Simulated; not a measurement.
# A point defect in BaTiO3: what the electrons do

Supercell: a = 8.01 Å, b = 8.01 Å, c = 8.01 Å, α = 90.00°, β = 90.00°, γ = 90.00°.

Level of theory: DFT PBE, scalar-relativistic, plane waves, PAW.

Core electrons are frozen (PAW), so the maps are meaningful between the atoms, not at the nuclei.

### 1. The defect

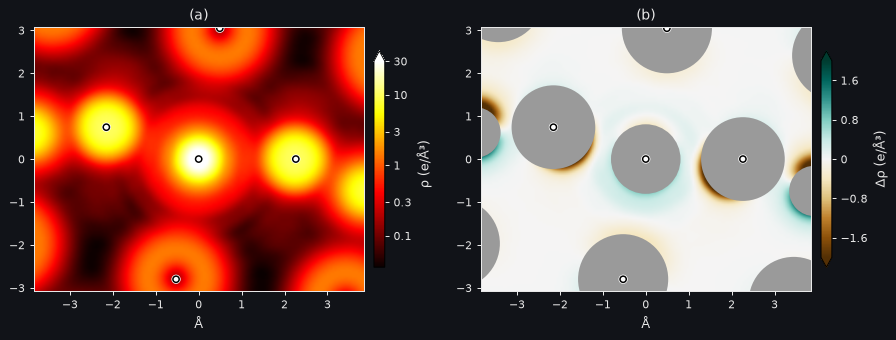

A point defect in BaTiO3, in a 40-site supercell (relaxed): (a) valence pseudo-density and (b) its difference from the perfect crystal, on a plane through the defect site (centre) and two of its neighbours; periodic copies of the defect may show near the edges. Circles mark nuclei; grey discs cover the cores in (b).

Host space group Pm-3m; k mesh 2×2×2, Gaussian smearing of 0.05 eV; spin-polarised. Periodic copies of the defect are only 8.0 Å apart, so its states may overlap. The defect started at one place with small seeded moments; other sites and spin states weren't tried.

Question: Which defect is it: a titanium vacancy, interstitial Li or Se on an oxygen site?

Answer: Se on an oxygen site: the site holds an atom whose density differs from that of its host twins. Counted by group, the number of valence electrons is unchanged (the map also holds the semicore shells that the PAW files keep).

### 2. States near the Fermi level

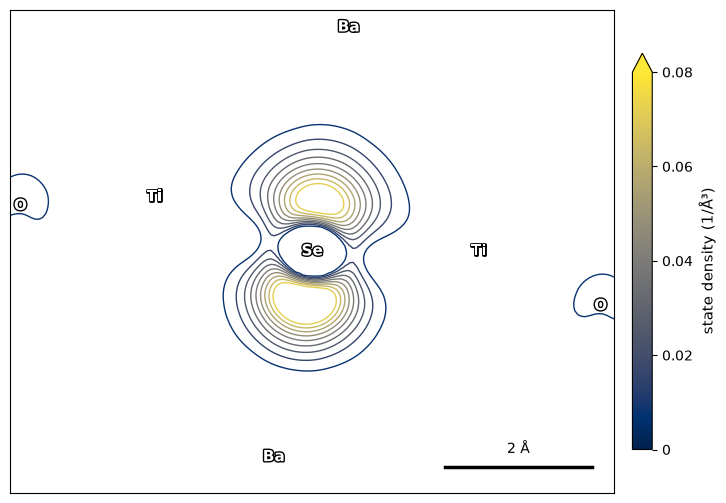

Se on an oxygen site in BaTiO3 (40-site supercell, relaxed). Density of the Kohn–Sham states between −1.35 and −0.74 eV from the Fermi level (set midway between the highest filled and lowest empty level), scaled to one electron: a map on a plane through the defect site (centre) and two of its neighbours; periodic copies of the defect may show near the edges.

Question: Describe this state.

Answer: The summed density of these states is localised: about 80 % of it stands above the even share that like atoms far from the site hold, and about 85 % lies on the 15 atoms within 3.1 Å of the site, out of 40. The largest shares are on the Se atom at the site (45 %).
- Shares are sums over atomic cells sized by the Bader volumes.
- Projected on a minimal set of atomic orbitals, a measure other than the cells, its character is Se 4p (50 %) and O 2p (40 %).
- The window holds 4 spin-orbitals, filled.
- The perfect supercell's gap on this k mesh is 1.8 eV (semilocal functionals narrow gaps, and a coarse mesh can miss the band edges).

### 3. Another window

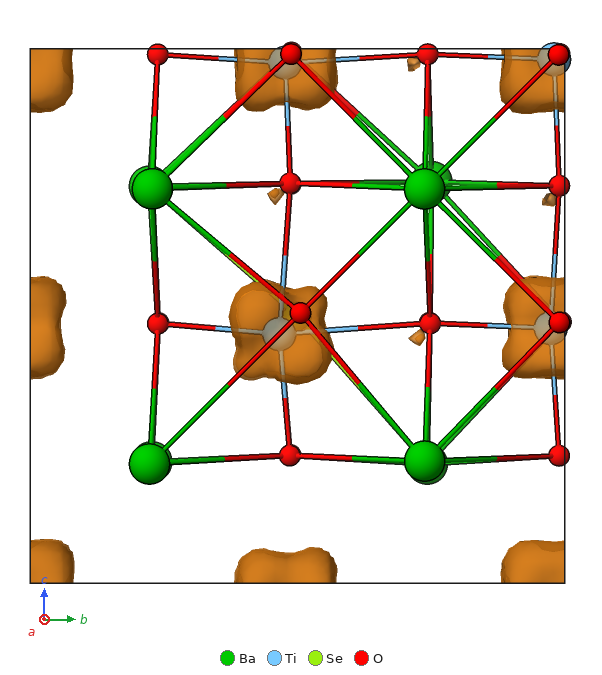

*Se on an oxygen site in BaTiO3 (40-site supercell, relaxed). Density of the Kohn–Sham states between +0.74 and +1.35 eV from the Fermi level (set midway between the highest filled and lowest empty level), scaled to one electron: orange surface at 0.01 1/Å³, in the supercell (defect at the centre) seen along the a axis.*

Question: Describe this state.

Answer: The summed density of these states is spread over much of the cell: about 30 % lies on the 15 atoms within 3.1 Å of the site, out of 40. Shares are sums over atomic cells sized by the Bader volumes. Projected on a minimal set of atomic orbitals, a measure other than the cells, its character is Ti 3d (90 %) and O 2p (10 %). The window holds 2.8 one-electron states a cell. The perfect supercell's gap on this k mesh is 1.8 eV (semilocal functionals narrow gaps, and a coarse mesh can miss the band edges).

### 4. Changing the charge

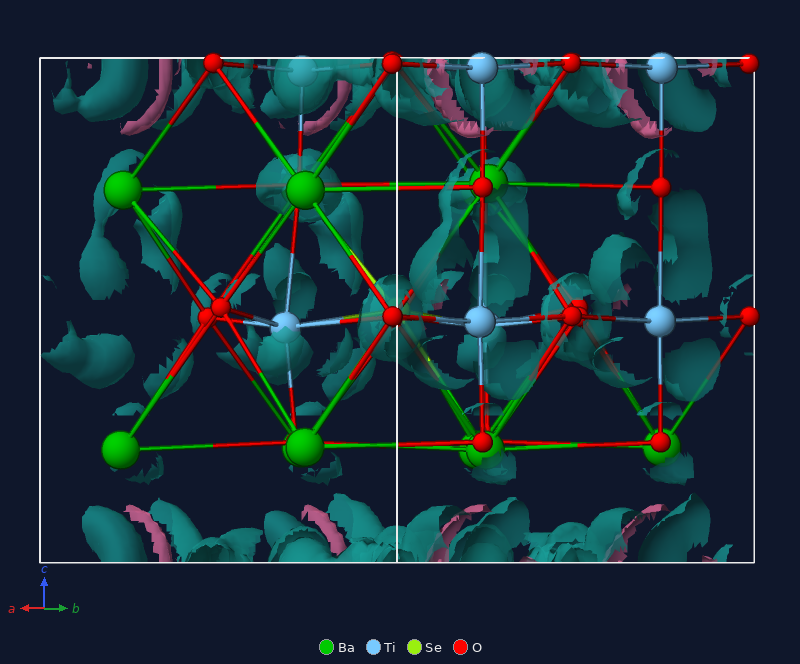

Se on an oxygen site in BaTiO3 (40-site supercell, charge −1 at the neutral defect's positions). Change of density from the neutral defect, for each electron added, positive where density is gained: teal surfaces at +0.004 and pink ones at −0.004 1/Å³, in the supercell (defect at the centre) seen along [110] (the regions close to the nuclei are left out). Cores are masked to 1.0 Å (Ba), 1.0 Å (Ti), 0.8 Å (Se) and 0.6 Å (O).

Host space group Pm-3m; k mesh 2×2×2, Gaussian smearing of 0.05 eV; spin-polarised; the charge is compensated by a uniform background, with no correction for the cell's size. Periodic copies of the defect are only 8.0 Å apart, so its states may overlap. The defect started at one place with small seeded moments; other sites and spin states weren't tried.

Question: Does the defect hold the charge?

Answer: The map is the change of the whole density, so it holds the host's screening as well as the carrier: under 10 % of it stands above the even share that like atoms far from the site hold, and about 30 % lies on the 15 atoms within 3.1 Å of the site, out of 40.
- Shares are sums over atomic cells sized by the Bader volumes.
- Neither charge state keeps a moment in this calculation; in the one with an odd electron count both spins share partly filled bands, which isn't shown to be the ground state.
- The charged cell has no gap at its Fermi level and the moment changes by less than the charge: the charge is exchanged largely with partly filled bands or levels, so in this small cell it isn't a clean charge state of the defect, whatever the isolated defect does.

Run times: 2 min (neutral defect), 3.7 s (perfect supercell), 2.2 min (state densities) and 2.1 min (charged defect), on 4 threads of Intel(R) Xeon(R) Platinum 8488C (Sapphire Rapids), on a shared host.
